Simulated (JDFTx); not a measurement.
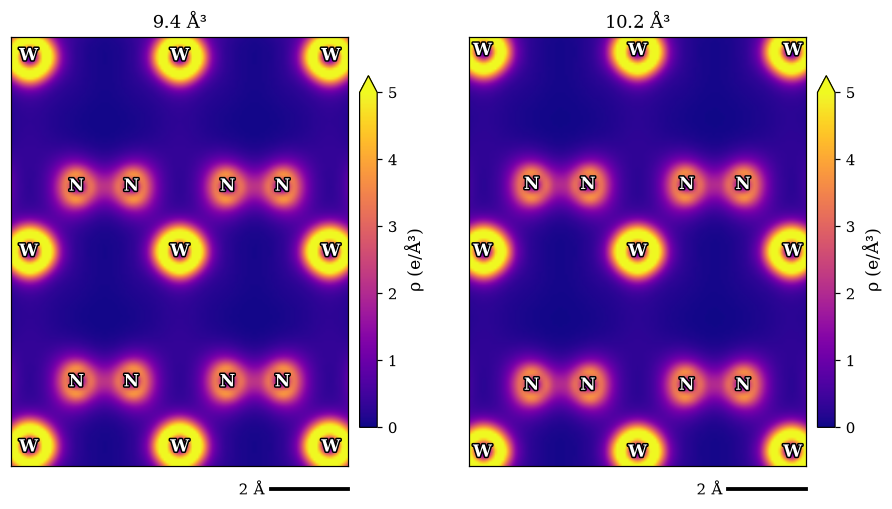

WN2. The valence electron density of cells scaled evenly to different volumes (given per atom above each panel), on the (110) plane of each (indices in the axes of the cell below), at one length scale and on one colour scale.

A structure from a database of computed crystals, not necessarily the ambient phase.

The calculation used Kohn-Sham DFT of a periodic cell, PBEsol, PseudoDojo-SR-PBEsol-0.4.1-standard in JDFTx.

The density is the valence pseudo-density of a pseudopotential calculation; it isn't the true density close to the nuclei.

The largest cell:

```xyz
3
Lattice="2.9736 0.0000 0.0000 -1.4868 2.5752 0.0000 0.0000 0.0000 3.9776" Properties=species:S:1:pos:R:3 pbc="T T T"
W     1.4868    0.8584    1.9888
N     0.0000    0.0000    0.7229
N     0.0000    0.0000    3.2547
```

| volume (Å³/atom) | N–N contact in the plane (Å) | ρ at its midpoint (e/Å³) | pressure (GPa) | gap on the mesh (eV) | 
| --- | --- | --- | --- | --- |
| 9.39 | 1.409 | 2.182 | 2.2 | 1.64 | 
| 9.77 | 1.427 | ? | ? | ? | 
| 10.15 | 1.446 | 2.012 | −24.1 | 1.36 | 

### Estimate the missing row, and compare with the calculation.

Over the known rows ln ρ falls by 2.19 per Å of N–N distance (the line through the two), which gives 2.098 e/Å³ at 1.427 Å; the calculation gives 2.094 e/Å³. For the pressure, a straight line in volume between the neighbouring rows gives −10.9 GPa; the calculation gives −12.4, lower because pressure rises ever faster on compression. For the gap on the mesh, a straight line in volume between the neighbouring rows gives 1.50 eV; the calculation gives 1.50.

Run times: 3 timed runs behind this (PBEsol equation of state; inputs of 3 atoms) needed 48 to 68 s of wall time each, on one thread of Intel Xeon 6975P-C (Granite Rapids). Launch command: `jdftx -c 1 -i WN2.in -o WN2.out`. The hosts were shared with other jobs.
